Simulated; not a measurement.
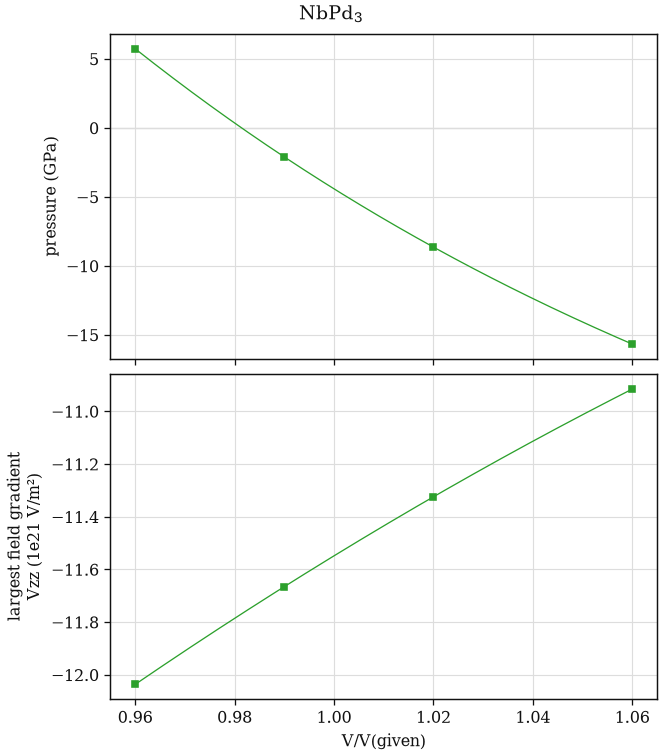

How it was computed, with an electronic-structure code: periodic Kohn-Sham DFT of a crystal at fixed atoms, scaled to the stated factor times the given cell; pressure positive in compression. Level: LDA.

method all-electron PAW; relativity scalar; k mesh 15×15×15; occupations Fermi–Dirac; smearing width 0.03 eV; nucleus Gaussian.

Cell as given: a = 4.830 Å, b = 4.830 Å, c = 4.830 Å, α = 132.77°, β = 132.77°, γ = 69.02°; 4 atoms.

**Figure.** Pressure and largest field gradient Vzz against V/V(given) for NbPd₃, space group I4/mmm (No. 139).

V(given) is 14.90 Å³/atom.

The pressure falls from 5.7 GPa at V/V(given) 0.96 to −15.7 GPa at 1.06, and changes sign near 0.98. The largest field gradient Vzz rises from −12.036 1e21 V/m² at V/V(given) 0.96 to −10.915 1e21 V/m² at 1.06.

Caveats: field gradient without spin-orbit coupling on heavy atoms; no gap: field gradients move with the k mesh; shape and atomic fractions are frozen while scaling, which makes layered, chain and framework solids too stiff.

Input of one of the runs behind the figure:
```
crystal:
  lattice:
    - [-1.947814943, 1.947814943, 4.006358384]
    - [1.947814943, -1.947814943, 4.006358384]
    - [1.947814943, 1.947814943, -4.006358384]
  atoms:
    - { symbol: Nb, position: [0.0, 0.0, 0.0] }
    - { symbol: Pd, position: [0.75, 0.25, 0.5] }
    - { symbol: Pd, position: [0.25, 0.75, 0.5] }
    - { symbol: Pd, position: [0.5, 0.5, 0.0] }
kpoints:
  mp_grid: { grid: [15, 15, 15] }
scf:
  occupations: { method: fermi_dirac, width: 0.03 }
hamiltonian:
  xc: lda
  pseudopotentials: { kind: all_electron, datasets: crystal }
output:
  forces: true
  stress: true
  eigenvalues: true
  efg: { contact_densities: true }
```

Launched with:
```bash
dft run input.yaml --threads 1 --pin off --max-ram 4096MiB --backend cpu --events-out ev --progress --plain --runs-dir out
```

Time and hardware: 4 timed runs behind this (inputs of 4 atoms) took 2.9 to 3.2 min of wall time each, on one thread of AMD EPYC 7R43 (Zen 3). The hosts were shared, so the times are rough. The program was a development build.
